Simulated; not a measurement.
The structure in question:

```cif
data_structure
_symmetry_space_group_name_H-M 'P 21'
_symmetry_Int_Tables_number 4
_cell_length_a 4.4303
_cell_length_b 4.4303
_cell_length_c 27.0059
_cell_angle_alpha 90.000
_cell_angle_beta 90.000
_cell_angle_gamma 90.000
_cell_volume 530.06
loop_
_atom_site_label
_atom_site_type_symbol
_atom_site_symmetry_multiplicity
_atom_site_Wyckoff_symbol
_atom_site_fract_x
_atom_site_fract_y
_atom_site_fract_z
_atom_site_occupancy
Co1 Co 2 a 0.88931 0.34447 0.78319 1
Si1 Si 2 a 0.38571 0.16358 0.78175 1
Si2 Si 2 a 0.90115 0.84312 0.80513 1
Co2 Co 2 a 0.39278 0.65413 0.81262 1
Co3 Co 2 a 0.60010 0.14299 0.86097 1
Si3 Si 2 a 0.09171 0.34300 0.86162 1
Si4 Si 2 a 0.59455 0.65569 0.89170 1
Co4 Co 2 a 0.10472 0.85599 0.89400 1
Co5 Co 2 a 0.89564 0.35438 0.94198 1
Si5 Si 2 a 0.40662 0.15611 0.94387 1
Si6 Si 2 a 0.90682 0.84269 0.97412 1
Co6 Co 2 a 0.39503 0.64386 0.97611 1
```

What crystal do these data define?

Formula: CoSi. Cell content: 12 Co, 12 Si, that is 12 formula units. Numbers of contacts at bonding distance: Co 5 to 7 (mean 6.5) and Si 5 to 7 (mean 6.5). Some metal-metal contacts may not be counted. The contacts within bonding distance build CoSi layers parallel to (001).

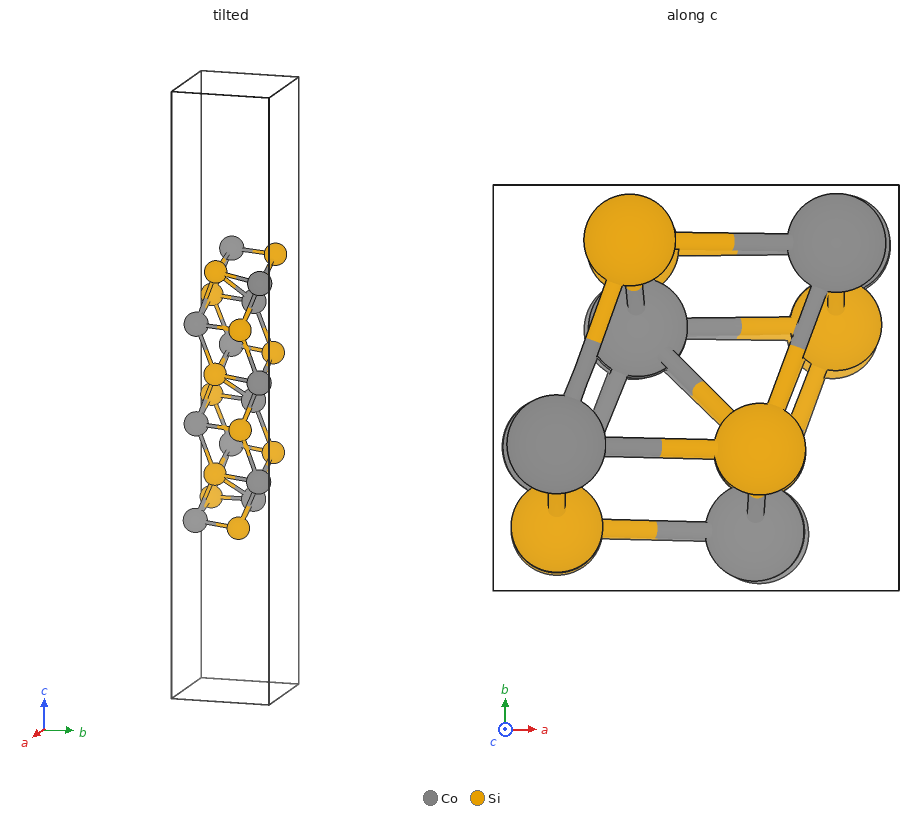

A ball-and-stick rendering, viewed slightly off an axis and along the c axis. The lines enclose the simulation cell; boundary atoms appear with their images. Colours: cobalt grey, silicon orange.

The cell started as a structure based on an entry of the Materials Project, from which, or from its relaxed cell, a slab was cut. The atoms were relaxed in a fixed cell with DFT PBE, scalar-relativistic, plane waves, PAW.

Cost: the PBE relaxation behind this (24 atoms in its input) took 13 min (wall time) on 4 threads of Arm Neoverse V2, with a peak memory of 3.1 GiB. The command was `dft run input.yaml --threads 4 --pin off --max-ram 8192MiB --backend cpu --events-out ev --progress --plain --runs-dir out`. The host was shared, so the time is rough. The program was a development build.
